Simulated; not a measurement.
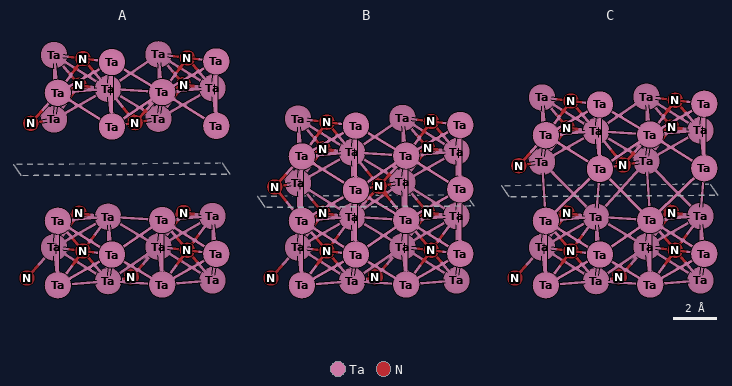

A scan of solid Ta₂N (P-31m): the crystal is pulled apart rigidly along the normal of the (1 0 0) plane of the conventional cell, at a cut between a plane of N/Ta below and one of N/Ta above, 1.52 Å apart. One cut stands in each cell, which starts 9.1 Å high; nothing is relaxed, and the dashed outline marks the cut. The picture is a ball-and-stick view of the layers on both sides of the cut, seen from the side, nearly along the cut plane.

All numbers below come from DFT PBEsol, scalar-relativistic, plane waves, PAW. Set-up: plane-wave cutoff 420 eV; k-point mesh 8 × 8 × 5; occupations gaussian; smearing width 0.15 eV; no spin polarisation. Energies (free energies at the smearing named) are counted from the relaxed crystal.

**Order these geometries by energy, lowest first.**

Lowest first: B (the opening 0.00 Å, 0.00 J/m²), C (the opening 1.00 Å, 3.87 J/m²), A (the opening 3.00 Å, 6.89 J/m²). Over the whole scan: at the widest opening, 3.00 Å, the energy has risen by 6.89 J/m², and it is still rising, so the work of separation is somewhat larger. The steepest rise lies between 0.50 Å and 1.00 Å, with a mean traction of about 45 GPa.

Time and hardware: 5 of the runs behind this (PBEsol single point; inputs of 18 atoms) took 91 s to 2.6 min of wall time each (median 1.9 min), on 2 threads of Intel Xeon Platinum 8375C (Ice Lake). The hosts were shared with other jobs. The program was a development build.
